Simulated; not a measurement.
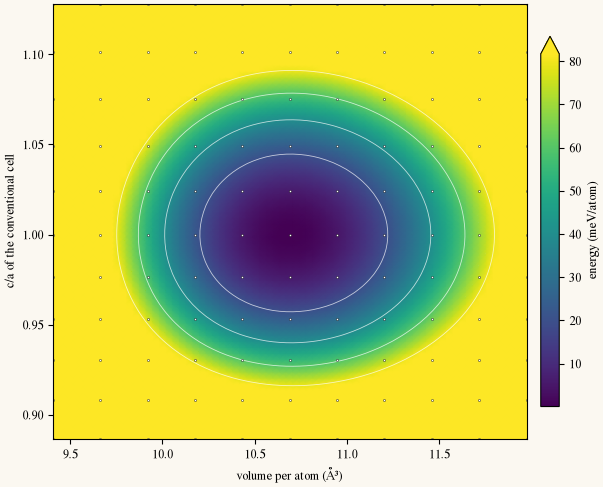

HfO₂ (Fm-3m, No. 225; 3 atoms in the cell). 
- The energy is mapped over volume and the cell's shape.
- First axis: volume per atom. Second axis: c/a of the conventional cell.
- Nothing is relaxed (symmetry fixes all fractional coordinates).
- The grid has 11 × 11 points.
- Points are written as (first, second).
- All energies are given in meV/atom relative to the lowest grid point.
- These are results of DFT PBEsol, scalar-relativistic, plane waves, PAW, not measurements. Settings: cutoff 520 eV, k-mesh 8×8×8, gaussian smearing 0.05 eV, no spin polarisation.

Drawn: a smooth colour map with a few white contour lines, dots at the grid points, one colour for all values above the top of the scale. Between grid points the surface is interpolated.

Question: Where is the minimum, and how stiff is the well along each coordinate?

Answer: The interpolated minimum is at volume per atom ≈ 10.690 Å³, c/a of the conventional cell ≈ 1.000. The curvatures there are about 0.46 eV/(Å³)² and 62 eV, with a cross term of about 0 eV/Å³ (per cell of 3 atoms). Round the minimum the two coordinates are nearly uncoupled.

The run behind this (3 atoms in its input) took 2.4 min (wall time) on one thread of AMD EPYC 9R45 (Zen 5). The command was `dft run input.yaml --threads 1 --pin off --max-ram 2048MiB --backend cpu --events-out ev --progress --plain --runs-dir out`. The host was shared, and the program was a development build.
